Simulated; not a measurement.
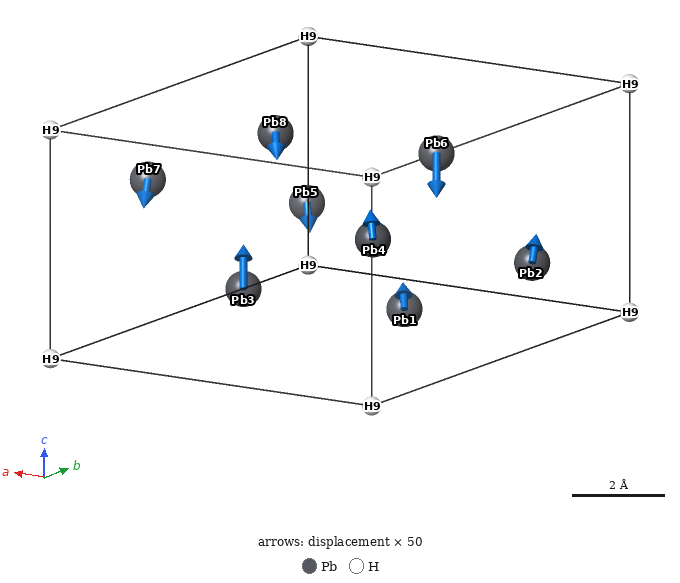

This is a relaxation of a crystal of HPb8 (set up in P-3m1). The starting structure is drawn; blue arrows show the displacements (the part carried along by the change of the cell is left out), 50 times their true length.

A ball-and-stick model of the cell of the calculation, seen from a free direction.

Case: 1 H put on empty site 1 of 4 host cells, relaxed.

Theory: DFT PBE, scalar-relativistic, plane waves, PAW.

Input
```yaml
crystal:
  lattice:
    - [7.4077718262, 1.0e-10, 0.0]
    - [-3.7038859132, 6.4153185869, 0.0]
    - [0.0, 0.0, 5.4875276102]
  atoms:
    - { symbol: Pb, position: [0.1681723327, 0.3363446654, 0.2509622434] }
    - { symbol: Pb, position: [0.1681723327, 0.8318276673, 0.2509622434] }
    - { symbol: Pb, position: [0.6666666667, 0.3333333333, 0.2375740674] }
    - { symbol: Pb, position: [0.6636553346, 0.8318276673, 0.2509622434] }
    - { symbol: Pb, position: [0.3363446654, 0.1681723327, 0.7490377566] }
    - { symbol: Pb, position: [0.3333333333, 0.6666666667, 0.7624259326] }
    - { symbol: Pb, position: [0.8318276673, 0.1681723327, 0.7490377566] }
    - { symbol: Pb, position: [0.8318276673, 0.6636553346, 0.7490377566] }
    - { symbol: H, position: [0.0, 0.0, 0.0] }
basis:
  ecutwfc: 420
kpoints:
  mp_grid: { grid: [6, 6, 6] }
hamiltonian:
  xc: pbe
scf:
  occupations: { method: gaussian, width: 0.1 }
output:
  forces: true
  stress: true
  eigenvalues: true
  write_density: true
  write_potential: true
  elf: true
  volumetric_format: npy
relax:
  adjacent_minimum: "off"
  f_tol: 0.025
  max_steps: 70
  cell: { stress_tol: 0.12 }
```

Command:
```bash
dft run input.yaml --threads 2 --pin off --max-ram 5120MiB --backend cpu --events-out ev --progress --plain --runs-dir out
```

### Describe the change and its energy.

The largest moves relative to the cell, 0.021 Å, are those of Pb3 and Pb6. Pb3 goes along +c. H stays in place. The volume changes by −0.9 %, with a = b 7.408 → 7.145 Å (−3.5 %), c 5.488 → 5.847 Å (+6.5 %). The space group stays P-3m1 (No. 164). Over 4 accepted moves (6 points after the start) the energy falls by 23.6 meV per atom. Largest force component: 0.091 eV/Å at the start, 0.00054 eV/Å at the end. Pressure: 0.03 GPa at the start and 0.00 GPa at the end. The line search rejected the trial step at point 2 of the run, counted from 0. At 1 point the geometry stayed and the basis and grid were re-selected for the new cell (energy shift of less than 0.05 meV per atom at most each time). Cost: 90 s on 2 threads of INTEL(R) XEON(R) PLATINUM 8581C CPU @ 2.10GHz (Emerald Rapids), on a shared host, peak memory 0.92 GiB.

Limits of the set-up: without a dispersion correction the spacing of layers or molecules that only dispersion holds together is unreliable.
